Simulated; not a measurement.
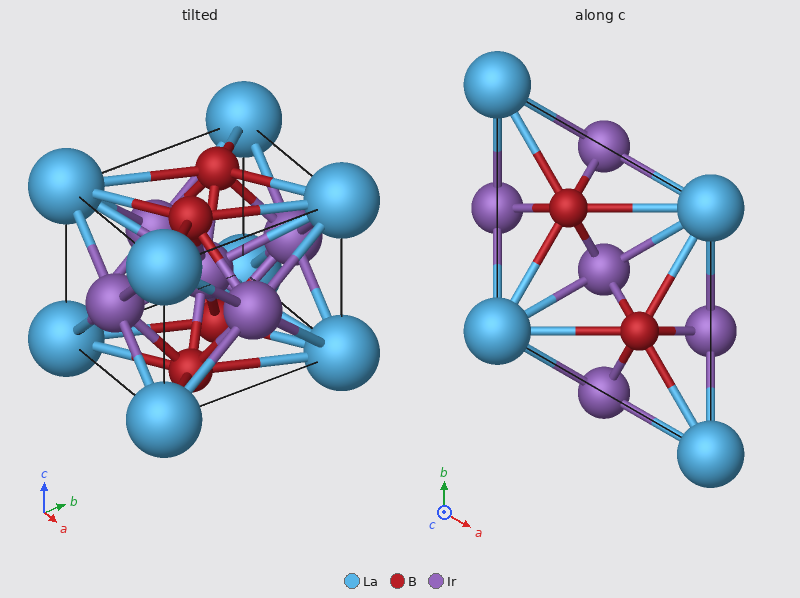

Structure drawing (ball-and-stick), viewed slightly off an axis and along the c axis. The conventional unit cell is outlined; an atom on or near a face, edge or corner is repeated at each equivalent position.

LaB2Ir3, CeCo₃B₂ type, space group P6/mmm (No. 191), a = 5.539 Å, b = 5.539 Å, c = 3.180 Å, α = 90.00°, β = 90.00°, γ = 120.00°. Origin of the cell: a structure as deposited in the Crystallography Open Database. Earlier steps of the study may have refined or changed the cell and positions. It was run through an electronic-structure code as a DFT input.

This one geometry was computed with an electronic-structure code (DFT, plane waves, PAW) at four levels of theory: PBEsol, r2SCAN, PBE with spin-orbit coupling and LDA.

**Which level gives the highest pressure at this volume, and what does that say about its equilibrium volume?**

Highest: PBE with spin-orbit coupling (0.0 GPa), which points to the largest equilibrium volume. Lowest, with the smallest volume: LDA (-11.2 GPa). Levels within 0.5 GPa of each other can't be told apart.

**How does the band gap change with the level of theory?**

All levels give a metal.

**Collect the results in a table.**

| level | cutoff (eV) | k-mesh of the run's cell | gap (eV) | pressure (GPa) |
| --- | --- | --- | --- | --- |
| PBEsol | 420 | 6×6×10 | metal | -7.1 |
| r2SCAN | 500 | 6×6×10 | metal | -2.9 |
| PBE with spin-orbit coupling | 420 | 6×6×10 | metal | 0.0 |
| LDA | 420 | 6×6×10 | metal | -11.2 |

Gaps are taken on the k-mesh, the band path or extra points of each run.

Wall time of the runs with 6 atoms in the input: PBEsol single point, 3.2 s; LDA single point, 3.2 s; r2SCAN single point, 7.5 s; PBE single point with spin-orbit coupling, 30 s. They ran on 4 threads of Arm Neoverse V1. Launch command: `dft run input.yaml --threads 4 --pin off --max-ram 8192MiB --backend cpu --events-out ev --progress --plain --runs-dir out`. This isn't a like-for-like benchmark. The hosts were shared, and the program was a development build.
